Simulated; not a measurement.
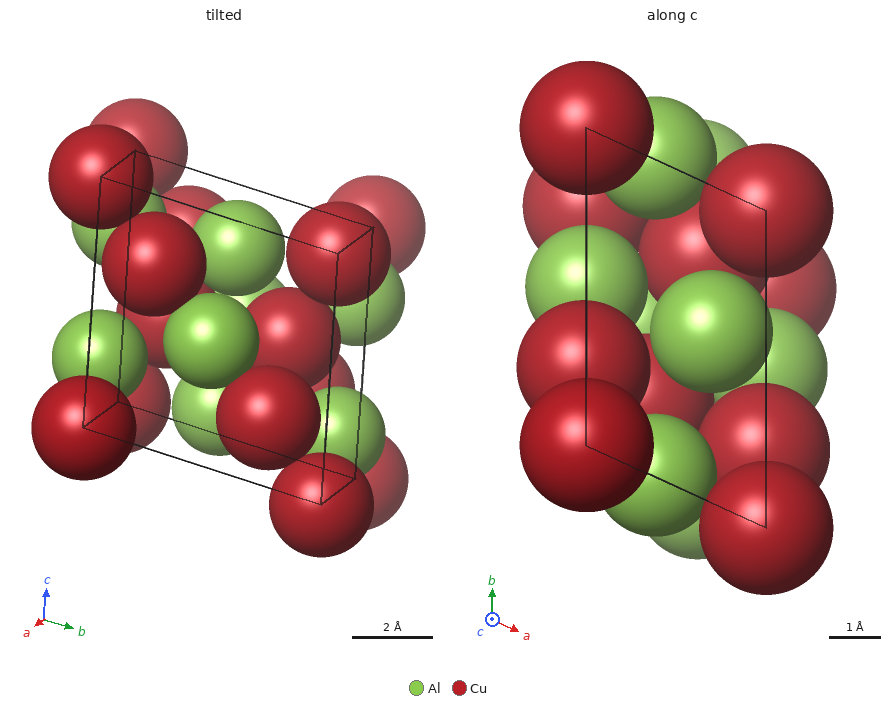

View slightly off an axis and along the c axis, drawn as a space-filling model. One unit cell is framed, with atoms on its boundary repeated.

AlCu, a = 4.104 Å, b = 6.382 Å, c = 6.399 Å, α = 102.04°, β = 108.62°, γ = 108.75°. The structure was taken from a structure listed in the Materials Project. Earlier steps of the study, as a rule a relaxation of our own, may have changed the cell and positions, so they can lie some per cent off the listed ones. The program was used for an electronic-structure calculation on it.

This one geometry was computed with an electronic-structure code (DFT, plane waves, PAW) at three levels of theory: r2SCAN, PBE and PBEsol.

Which level gives the highest pressure at this volume, and what does that say about its equilibrium volume?

Highest: PBE (0.0 GPa), which points to the largest equilibrium volume. Lowest, with the smallest volume: PBEsol (-4.2 GPa). Levels within 0.5 GPa of each other can't be told apart.

How does the band gap change with the level of theory?

All levels give a metal.

Collect the results in a table.

| level | cutoff (eV) | k-mesh of the run's cell | gap (eV) | pressure (GPa) |
| --- | --- | --- | --- | --- |
| r2SCAN | 500 | 10×6×6 | metal | -3.6 |
| PBE | 420 | 10×6×6 | metal | 0.0 |
| PBEsol | 420 | 10×6×6 | metal | -4.2 |

Gaps are taken on the k-mesh or band path of each run.

Wall times with 10 atoms in the input: PBEsol single point, 6.3 min; PBE single point, 6.6 min; r2SCAN single point, 12 min. They ran on 2 threads of Arm Neoverse V1. Launch command: `dft run input.yaml --threads 2 --pin off --max-ram 5120MiB --backend cpu --events-out ev --progress --plain --runs-dir out`. The times give a sense of scale, and aren't a controlled comparison. The hosts were shared, so the times are rough. The program was a development build.
